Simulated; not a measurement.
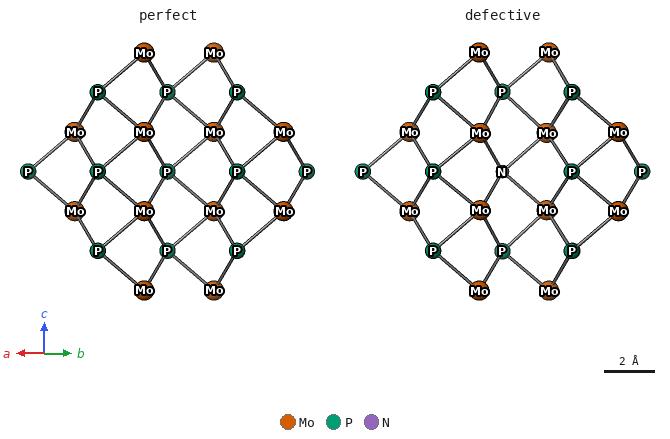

Left: perfect MoP. Right: the same region with one point defect, after relaxing the atoms in a supercell of 32 sites. Style: ball-and-stick. Shown: the atoms within 6.0 Å of one point, in a slice 3.4 Å thick across the line of sight, along [110].

These are results of DFT PBE, scalar-relativistic, plane waves, PAW, not measurements. (plane-wave cutoff 420 eV; k-point mesh 4 × 4 × 4; occupations gaussian; smearing width 0.1 eV; mesh shifted by (0.5, 0.5, 0.5); no spin polarisation) The cell is small and the k-mesh coarse, so the numbers are rough. The axes drawn are those of the host's conventional cell.

> What kind of defect was made?

A phosphorus atom is replaced by nitrogen.

The charge state of the cell is 0.

> How does the lattice respond?

In the host the P atom has 6 Mo at 2.46 Å; the N atom ends with 6 Mo at 2.37 Å. Of the host's atoms, a molybdenum atom moves furthest from its site, by 0.10 Å. Relaxing the atoms from the host's sites lowers the energy by 0.41 eV. At a tolerance of 0.02 Å the relaxed supercell has space group Fmm2.

Wall times with 32 atoms in the input, where recorded: PBE single point, 39 s; PBE relaxation, 5.2 min. They ran on 4 threads of Arm Neoverse V1. This isn't a like-for-like benchmark. The machines were shared, so the times are rough. The program was a development build.
